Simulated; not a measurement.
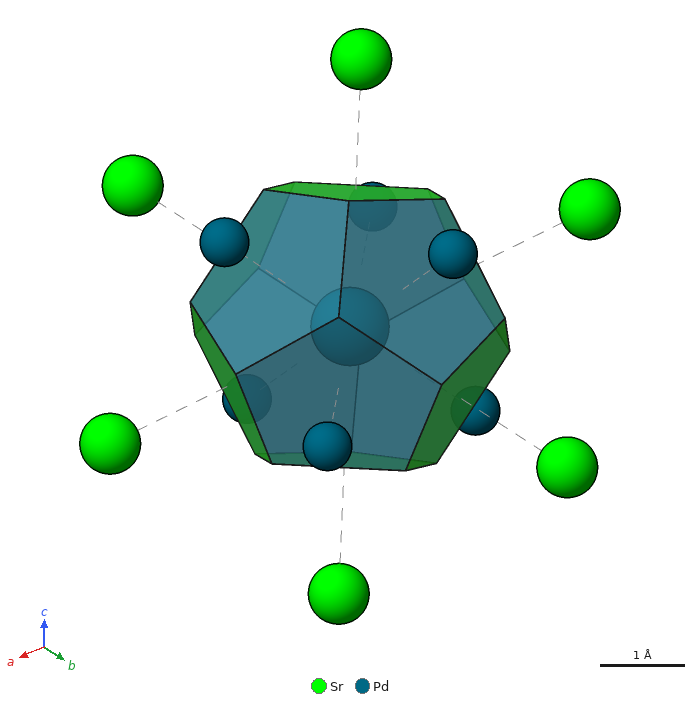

Voronoi–Dirichlet polyhedron, computed geometrically; every face belongs to one neighbour and no atomic radii are used. Central atom: Pd (16d) in SrPd2; faces take the colour of the neighbour behind them. Source: the geometry relaxed with DFT PBE+D3(BJ), scalar-relativistic, plane waves, PAW.

SrPd2, space group Fd-3m:1 (No. 227), a = 7.806 Å, b = 7.806 Å, c = 7.806 Å, α = 90.00°, β = 90.00°, γ = 90.00°

| site | Wyckoff | x | y | z |
| --- | --- | --- | --- | --- |
| Sr | 8a | 0.5000 | 0.0000 | 0.5000 |
| Pd | 16d | 0.1250 | 0.6250 | 0.1250 |

> Give the Voronoi index ⟨n3,n4,n5,n6,…⟩ (numbers of faces with 3, 4, 5, 6 … edges).

12 faces, index ⟨0,0,12,0⟩: a pentagonal dodecahedron: the site is icosahedrally coordinated (Frank–Kasper Z12).

> Which neighbours share a face with the central atom?

6 Pd (62 % of the solid angle) and 6 Sr (38 % of the solid angle).

> What is the volume of this Voronoi cell?

18.4 Å³, against a mean of 19.8 Å³ per atom in this structure.

The PBE+D3(BJ) cell relaxation behind this (6 atoms in its input) took 59 s (wall time) on one thread of Arm Neoverse V1. Launch command: `dft run input.yaml --threads 1 --pin off --max-ram 2560MiB --backend cpu --events-out ev --progress --plain --runs-dir out`. The host was shared, and the program was a development build.
